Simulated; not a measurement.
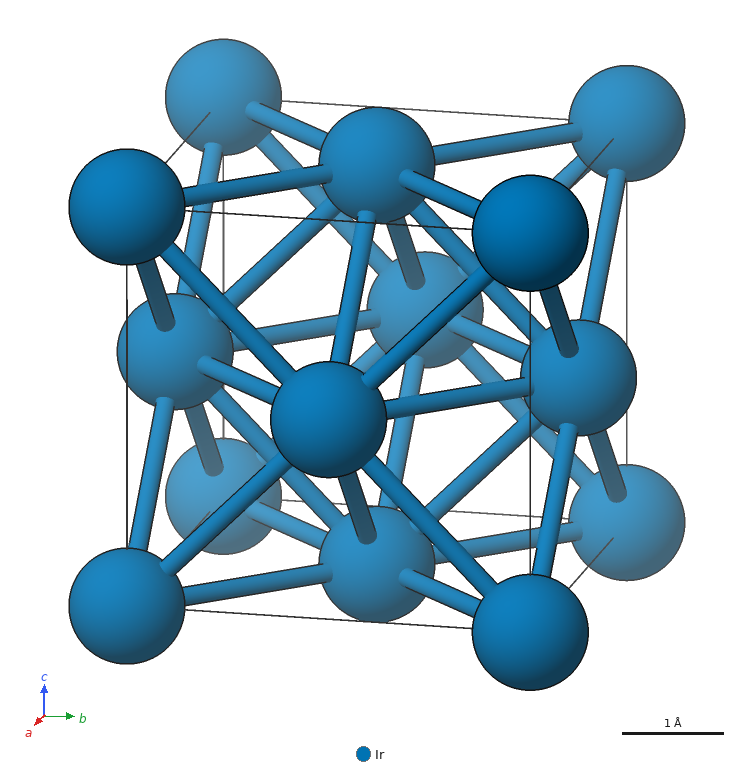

Ball-and-stick representation of a periodic structure, projected slightly off an axis. One conventional unit cell is framed, with atoms on its boundary repeated.

Lattice parameters: a = 4.147 Å, b = 4.147 Å, c = 4.147 Å, α = 90.00°, β = 90.00°, γ = 90.00°.

The composition is Ir.

Which of the Bravais lattices applies?

Face-centred cubic.

Determine the space group.

Fm-3m (No. 225), with Ir on 4a.

To which structure type does it belong?

Face-centred cubic (Cu type).

The structure was taken from a structure as deposited in the Crystallography Open Database. The cell was then strained or its atoms displaced on purpose. It went into a calculation with the program.

At this level of theory the run's own cell isn't at rest (stretched, at -42 GPa), so its distances can differ from those at equilibrium, the more so the softer the solid.

Run time: the PBE single point behind this took 4.6 s of wall time on one thread of Intel Xeon Platinum 8259CL (Skylake/Cascade Lake), with a peak memory of 0.4 GiB. The host was shared with other jobs. The program was a development build.
